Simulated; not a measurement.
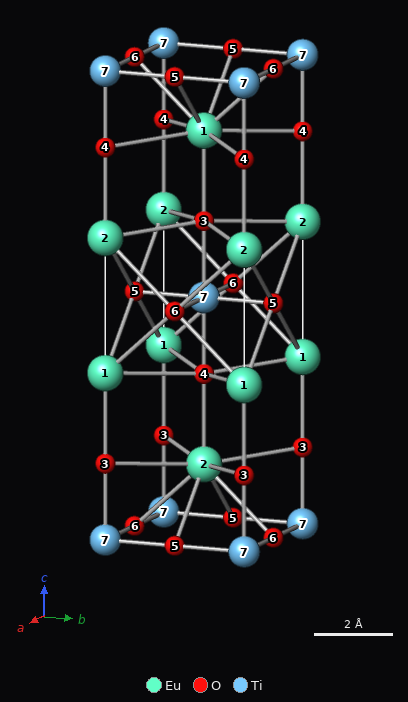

Figure 1. The structure (ball-and-stick view of the cell 2 times as large as that of the calculation, set on its symmetry axes, seen slightly off an axis; atoms are numbered from 1 in the order of the input). An atom can appear more than once, as a periodic image.

# Eu2TiO4: single-point calculation (part 1 of 2)

Eu2TiO4 (I4/mmm, 7 atoms in the cell), computed with DFT PBEsol+U, scalar-relativistic, plane waves, PAW, Ueff = 7 eV on Eu f; Ueff = 4 eV on Ti d, spin-polarised.

The structure derives from a Materials Project entry. Figures and captions count atoms from 1; the log counts them from 0 in places.

Input:
```yaml
crystal:
  lattice:
    - [-1.95090451, 1.95090451, 6.19886193]
    - [1.95090451, -1.95090451, 6.19886193]
    - [1.95090451, 1.95090451, -6.19886193]
  atoms:
    - { symbol: Eu, position: [0.35580794, 0.35580794, 0.0], spin: 7.0 }
    - { symbol: Eu, position: [0.64419206, 0.64419206, 0.0], spin: 7.0 }
    - { symbol: O, position: [0.16300337, 0.16300337, 0.0] }
    - { symbol: O, position: [0.83699663, 0.83699663, 0.0] }
    - { symbol: O, position: [0.5, 0.0, 0.5] }
    - { symbol: O, position: [0.0, 0.5, 0.5] }
    - { symbol: Ti, position: [0.0, 0.0, 0.0] }
basis:
  ecutwfc: 420
kpoints:
  mp_grid: { grid: [6, 6, 6] }
hamiltonian:
  xc: pbesol
  hubbard:
    sites:
      - { species: Eu, l: f, u_eff: 7.0 }
      - { species: Ti, l: d, u_eff: 4.0 }
scf:
  occupations: { method: gaussian, width: 0.1 }
  lower_state_search: "off"
output:
  forces: true
  stress: true
  eigenvalues: true
  populations: true
  hubbard: { sites: [{ species: Eu, l: f }] }
magnetization:
  spin_polarized: true
```

Hardware: 8 threads of Arm Neoverse V1, 24 GiB of memory available, shared host.

Launch command:
```bash
dft run input.yaml --threads 8 --pin off --max-ram 14336MiB --backend cpu --events-out ev --progress --plain --runs-dir out
```

The program's output:
```
basis.fft_grid_basis auto: the FFT boxes are laid along the combinations [[1, 0, 1], [0, 1, 1], [0, 0, 1]] of the cell's own vectors, 3.902, 3.902 and 6.785 Å long. The dense box has 27×27×48 points. Along the cell's own vectors, as sized, it would have 48×48×48, 3.16 times as many. Of the 16 symmetry operations that the crystal satisfies within crystal.symmetry.tolerance (time reversal apart; of a slab, those that keep its plane) the dense box along the cell's own vectors carries 16, and the one as laid loses 12 of those. basis.fft_grid_basis: typed keeps the cell's own vectors: state it where this run's energies or levels are differenced outside the engine with another run's, or held beside a run that keeps those vectors.
Eu: projections on atomic orbitals take those of the free atom [Kr 4d10] 4f7 5s2 5p6 5d0 6s2, of charge +0.00 (hamiltonian.pseudopotentials.projection_atoms); the dataset's partial waves leave at most 1.0e-3 of an orbital's norm unspanned inside its sphere
O: projections on atomic orbitals take those of the free atom [He] 2s2 2p4, of charge +0.00 (hamiltonian.pseudopotentials.projection_atoms); the dataset's partial waves leave at most 1.9e-8 of an orbital's norm unspanned inside its sphere
Ti: projections on atomic orbitals take those of the free atom [Ne] 3s2 3p6 3d2 4s2, of charge +0.00 (hamiltonian.pseudopotentials.projection_atoms); the dataset's partial waves leave at most 4.1e-7 of an orbital's norm unspanned inside its sphere
Engine: dft, aarch64-unknown-linux-gnu
Pseudopotentials: kind: paw
Pseudopotential: Eu, paw, valence charge 17, recommended cutoff 420 eV (normal), Eu.paw
Pseudopotential: O, paw, valence charge 6, recommended cutoff 420 eV (normal), O.paw
Pseudopotential: Ti, paw, valence charge 12, recommended cutoff 420 eV (normal), Ti.paw
Functional definition: PBEsol
  exchange = pbesol_x
  correlation = pbesol_c
Crystal: 7 atoms, lattice volume = 94.372 Å³
Basis set: ecut = 420 eV, 1897 PW (Γ), FFT grids on a1+a3, a2+a3, a3, exchange–correlation on 54×54×96 points (8 copies of the dense FFT grid, shifted against one another)
Bands: 51, of which v1, the nominal top of the filled ones, is band 35 counted from 1 (34 counted from 0)
Symmetry: 16 space group operations
Space group: I4/mmm (ITA 139), of the structure as read, at distance tolerance 4.6e-5 Å
Magnetic group: BNS 139.531 (UNI 1191), of the structure as read, at distance tolerance 4.6e-5 Å
k-points: 30 of 216
Non-local potential: Eu, projectors of the file, l = 0: 3, l = 1: 2, l = 2: 2, l = 3: 3
Non-local potential: O, projectors of the file, l = 0: 2, l = 1: 2, l = 2: 1
Non-local potential: Ti, projectors of the file, l = 0: 3, l = 1: 2, l = 2: 3, l = 3: 1
PAW form: soft (Blöchl's): semilocal exchange-correlation on the pseudo side does not see the compensation charge
PAW frozen core: Eu, regenerated for the run's functional, and the local potential with it (the file was generated under x = pbe(κ = 0.804, μ = 0.2195149727645171), c = pbe(β = 0.06672455060314922))
PAW frozen core: O, regenerated for the run's functional, and the local potential with it (the file was generated under x = pbe(κ = 0.804, μ = 0.2195149727645171), c = pbe(β = 0.06672455060314922))
PAW frozen core: Ti, regenerated for the run's functional, and the local potential with it (the file was generated under x = pbe(κ = 0.804, μ = 0.2195149727645171), c = pbe(β = 0.06672455060314922))
PAW one-centre angular grid: Eu, 590 points (default); XC on 64 Gauss nodes
PAW one-centre angular grid: O, 110 points (default); XC on 64 Gauss nodes
PAW one-centre angular grid: Ti, 590 points (default); XC on 64 Gauss nodes
Initial density: superposition of atomic densities (chi_scale 0.1, normalization cell, long waves kept (reshape's long-wave potential 0.29 eV rms))
Starting moments: Σ|m| = 14 μB on 2 of 7 sites
Initial wavefunctions: pseudopotential atomic-orbital guess
Functional: x = pbesol(κ = 0.804, μ = 0.12345679012345678), c = pbesol(β = 0.046)
SCF iter   1: F=—  HF=-22051.430163 eV  |F-HF|=—  |Δ(HF+E_count)|=         —  Δρ=2.84e-1 (↑2.84e-1 ↓2.30e-1)  dr2=1.25e1  dr2_m=5.61e1  M=13.945 μB ∫|m|=14.355 μB  β_m=1.00  ethr=3.10e-3  ⟨swp⟩=5.9  Hψ=11563  notcnv=0  defer=4
preconditioner: auto → Kerker (q_TF=auto, 2.596 Å⁻¹)  [metal: Δε(μ)=0.054 eV  Ē_g=13.778 eV  σ=0.100 eV  W_gap=0.29  n_scr=32 (ndim 8)  ℏωp=29.1 eV  f_vac=0.000  D(μ)=0.85/eV (n_scr^D=2)]
spin=Collinear: Kerker preconditioning applied to the charge; magnetization (m = ρ↑ − ρ↓) channel mixes plain (no charge-response kernel on spin).
SCF iter   2: F=—  HF=-22037.505232 eV  |F-HF|=—  |Δ(HF+E_count)|=    1.39e1  Δρ=5.09e-2 (↑5.09e-2 ↓3.04e-2)  dr2=6.73e0  dr2_m=8.48e-1  M=13.944 μB ∫|m|=14.256 μB  β_m=1.00  ethr=3.10e-3  ⟨swp⟩=3.2  Hψ=7412  notcnv=0  defer=360
SCF iter   3: F=—  HF=-22041.516403 eV  |F-HF|=—  |Δ(HF+E_count)|=    4.01e0  Δρ=1.52e-2 (↑1.52e-2 ↓1.39e-2)  dr2=1.57e0  dr2_m=1.09e-2  M=13.999 μB ∫|m|=14.290 μB  β_m=1.00  ethr=3.10e-3  ⟨swp⟩=4.2  Hψ=6597  notcnv=0  defer=358
SCF iter   4: F=—  HF=-22047.255800 eV  |F-HF|=—  |Δ(HF+E_count)|=    5.74e0  Δρ=1.10e-2 (↑1.04e-2 ↓1.10e-2)  dr2=5.27e-1  dr2_m=9.31e-3  M=14.000 μB ∫|m|=14.306 μB  β_m=0.30  ethr=2.24e-3  ⟨swp⟩=3.6  Hψ=6165  notcnv=0  defer=322
SCF iter   5: F=—  HF=-22050.778839 eV  |F-HF|=—  |Δ(HF+E_count)|=    3.52e0  Δρ=6.77e-3 (↑6.26e-3 ↓6.77e-3)  dr2=1.11e-1  dr2_m=1.81e-2  M=14.000 μB ∫|m|=14.299 μB  β_m=0.30  ethr=7.53e-4  ⟨swp⟩=3.3  Hψ=5998  notcnv=0  defer=317
SCF iter   6: F=—  HF=-22052.243832 eV  |F-HF|=—  |Δ(HF+E_count)|=    1.46e0  Δρ=6.07e-3 (↑6.07e-3 ↓5.99e-3)  dr2=5.28e-2  dr2_m=2.11e-2  M=14.000 μB ∫|m|=14.295 μB  β_m=0.30  ethr=1.58e-4  ⟨swp⟩=2.3  Hψ=5934  notcnv=0  defer=316
SCF iter   7: F=—  HF=-22053.006384 eV  |F-HF|=—  |Δ(HF+E_count)|=   7.63e-1  Δρ=6.78e-3 (↑6.78e-3 ↓4.26e-3)  dr2=2.26e-2  dr2_m=2.28e-2  M=14.000 μB ∫|m|=14.292 μB  β_m=0.30  ethr=7.54e-5  ⟨swp⟩=2.4  Hψ=5679  notcnv=0  defer=315
SCF iter   8: F=—  HF=-22053.328667 eV  |F-HF|=—  |Δ(HF+E_count)|=   3.22e-1  Δρ=3.84e-3 (↑3.84e-3 ↓3.60e-3)  dr2=3.02e-3  dr2_m=1.13e-2  M=14.000 μB ∫|m|=14.294 μB  β_m=0.30  ethr=3.22e-5  ⟨swp⟩=2.0  Hψ=5550  notcnv=0  defer=315
SCF iter   9: F=—  HF=-22053.476636 eV  |F-HF|=—  |Δ(HF+E_count)|=   1.48e-1  Δρ=3.16e-3 (↑3.16e-3 ↓2.94e-3)  dr2=1.17e-3  dr2_m=7.71e-3  M=14.000 μB ∫|m|=14.295 μB  β_m=0.30  ethr=4.31e-6  ⟨swp⟩=2.6  Hψ=4824  notcnv=0  defer=315
SCF iter  10: F=—  HF=-22053.550252 eV  |F-HF|=—  |Δ(HF+E_count)|=   7.36e-2  Δρ=2.42e-3 (↑2.32e-3 ↓2.42e-3)  dr2=1.68e-4  dr2_m=4.82e-3  M=14.000 μB ∫|m|=14.295 μB  β_m=0.30  ethr=1.67e-6  ⟨swp⟩=2.2  Hψ=4828  notcnv=0  defer=315
Mixer restart at iter 10: flushing history
spin-set hold released at iteration 10 (site moments contracting): the magnetisation degrees of freedom join the quasi-Newton model from the next iteration; the mixer history was flushed
SCF iter  11: F=—  HF=-22053.587186 eV  |F-HF|=—  |Δ(HF+E_count)|=   3.69e-2  Δρ=1.96e-3 (↑1.65e-3 ↓1.96e-3)  dr2=2.87e-4  dr2_m=2.76e-3  M=14.000 μB ∫|m|=14.296 μB  β_m=0.65  ethr=2.40e-7  ⟨swp⟩=2.5  Hψ=5156  notcnv=0  defer=315
SCF iter  12: F=—  HF=-22053.625720 eV  |F-HF|=—  |Δ(HF+E_count)|=   3.85e-2  Δρ=1.03e-3 (↑1.03e-3 ↓3.16e-4)  dr2=3.52e-4  dr2_m=3.72e-4  M=14.000 μB ∫|m|=14.298 μB  β_m=0.55  ethr=2.40e-7  ⟨swp⟩=3.1  Hψ=6496  notcnv=0  defer=315
SCF iter  13: F=—  HF=-22053.625457 eV  |F-HF|=—  |Δ(HF+E_count)|=   2.63e-4  Δρ=3.05e-4 (↑3.05e-4 ↓2.83e-4)  dr2=2.46e-5  dr2_m=7.05e-5  M=14.000 μB ∫|m|=14.299 μB  β_m=0.78  ethr=2.40e-7  ⟨swp⟩=2.2  Hψ=4627  notcnv=0  defer=312
SCF iter  14: F=—  HF=-22053.625508 eV  |F-HF|=—  |Δ(HF+E_count)|=   5.09e-5  Δρ=7.89e-5 (↑7.89e-5 ↓3.60e-5)  dr2=4.55e-6  dr2_m=2.16e-6  M=14.000 μB ∫|m|=14.300 μB  β_m=0.89  ethr=3.51e-8  ⟨swp⟩=2.0  Hψ=4913  notcnv=0  defer=312
SCF iter  15: F=—  HF=-22053.625508 eV  |F-HF|=—  |Δ(HF+E_count)|=   2.09e-7  Δρ=1.32e-5 (↑1.15e-5 ↓1.32e-5)  dr2=7.23e-7  dr2_m=2.63e-8  M=14.000 μB ∫|m|=14.300 μB  β_m=0.94  ethr=6.51e-9  ⟨swp⟩=2.2  Hψ=4487  notcnv=0  defer=312
SCF iter  16: F=—  HF=-22053.625508 eV  |F-HF|=—  |Δ(HF+E_count)|=   2.67e-8  Δρ=1.23e-5 (↑1.23e-5 ↓1.09e-5)  dr2=4.98e-7  dr2_m=3.82e-9  M=14.000 μB ∫|m|=14.301 μB  β_m=0.79  ethr=1.03e-9  ⟨swp⟩=2.0  Hψ=4106  notcnv=0  defer=312
SCF iter  17: F=-22053.625508 eV  HF=-22053.625508 eV  |F-HF|=3.21e-8  |Δ(HF+E_count)|=   8.41e-8  Δρ=2.73e-6 (↑2.32e-6 ↓2.73e-6)  dr2=5.23e-8  dr2_m=2.35e-10  M=14.000 μB ∫|m|=14.301 μB  ethr=1.43e-10  ⟨swp⟩=16.7  Hψ=19298  notcnv=0
SCF 1 converged in 17 iterations: F = -22053.625508 eV  dr2 = 5.23e-8
  greatest PAW one-centre occupation: 1.000 electrons in one spin orbital (limit 2), on the Eu atom at site 1 (counted from 0), in its partial waves of l = 0
```

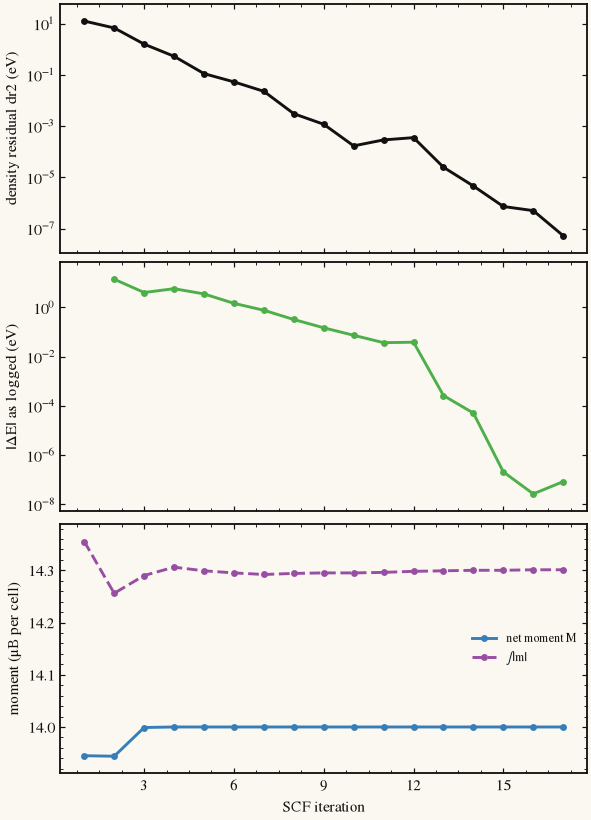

Figure 2. Convergence of the self-consistent field: density residual dr2, size of the energy change and magnetic moment against the SCF iteration. The residual falls almost steadily, with no more than small rises. The net moment stays at 14.0 μB per cell.

```
SCF converged after 17 iterations
Magnetization: 14.0000 μB (42.0000 up, 28.0000 down)
Absolute magnetization: 14.3006 μB (∫|ρ↑−ρ↓|, with the PAW one-centre terms)
Spin contamination: 0.0165 ħ² per cell (⟨S²⟩ above its minimum at these occupations)
Per-site moments (μB) at R_I (Å): [(6.677758193856349, 0.9860143498449916), (6.677758193856345, 0.9860143498449919), (-0.04933401663201034, 0.8336091924226308), (-0.04933401663201027, 0.8336091924226307), (-0.024584416518515975, 0.804748110375), (-0.02458441651851647, 0.804748110375), (0.034002625395422315, 0.804748110375)]
Free energy (F): -22053.625508 eV
Harris-Foulkes:  -22053.625508 eV  (|F-HF|=3.21e-8)
Internal energy: -22053.625508 eV  (E = F + TS)
E sigma→0 (E₀):  -22053.625508 eV
Fermi energy:    12.772346 eV
```

Timing: the PBEsol+U single point behind this (7 atoms in its input) took 6.5 s of wall time on 8 threads of Arm Neoverse V1. The machine was shared with other jobs. The program was a development build.
